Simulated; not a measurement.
System: LiNbO₃, space group P1 (No. 1).

Starting cell:
```
CELL_PARAMETERS angstrom
5.15394 0.00000 0.00000
2.57659 4.89439 0.00000
0.00282 2.71496 8.50457
ATOMIC_POSITIONS crystal
Li 0.44132 0.11890 0.14697
Li 0.94149 0.11934 0.64678
Li 0.19102 0.61684 0.39781
Li 0.68943 0.61824 0.89715
Nb 0.01742 0.96530 0.00582
Nb 0.51774 0.96513 0.50577
Nb 0.76746 0.46532 0.25567
Nb 0.26723 0.46549 0.75575
O 0.74394 0.77594 0.36464
O 0.78700 0.77611 0.05765
O 0.30492 0.77597 0.18950
O 0.18676 0.27600 0.30767
O 0.66892 0.27608 0.43944
O 0.24340 0.77639 0.86450
O 0.73007 0.27618 0.11460
O 0.28705 0.77632 0.55774
O 0.80481 0.77596 0.68955
O 0.68658 0.27636 0.80774
O 0.16893 0.27599 0.93944
O 0.23029 0.27655 0.61441
```

Method: volume and cell lengths of one structure relaxed by several density functionals; plane waves with PAW datasets, Γ-centred k mesh. All runs: no spin polarisation.

- occupations: Gaussian
- smearing width: 0.02 eV

The space group named is that of the starting cell.

Predict the volume by functional. The cases: PBE; PBEsol; PBE+D3(BJ).

PBEsol gives 10.523 Å³/atom, PBE+D3(BJ) 10.556 Å³/atom and PBE 10.897 Å³/atom.

```csv
functional,volume (Å³/atom),gap on the k mesh (eV)
PBE,10.897,3.547
PBEsol,10.523,3.511
PBE+D3(BJ),10.556,3.566
```

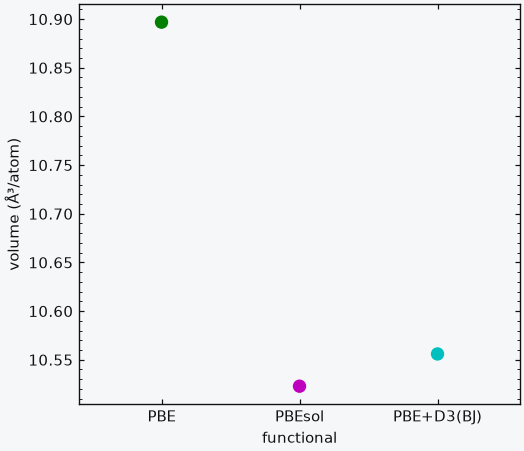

Wall time of the runs with 20 atoms in the input, where recorded: PBE+D3(BJ) cell relaxation, 7.3 min; PBEsol cell relaxation, 7.6 min; PBE cell relaxation, 8.7 min. They ran on 4 threads of Intel Xeon at 2.7 GHz. Each time covers all that its run computed. The hosts were shared, so the times are rough. The program was a development build.
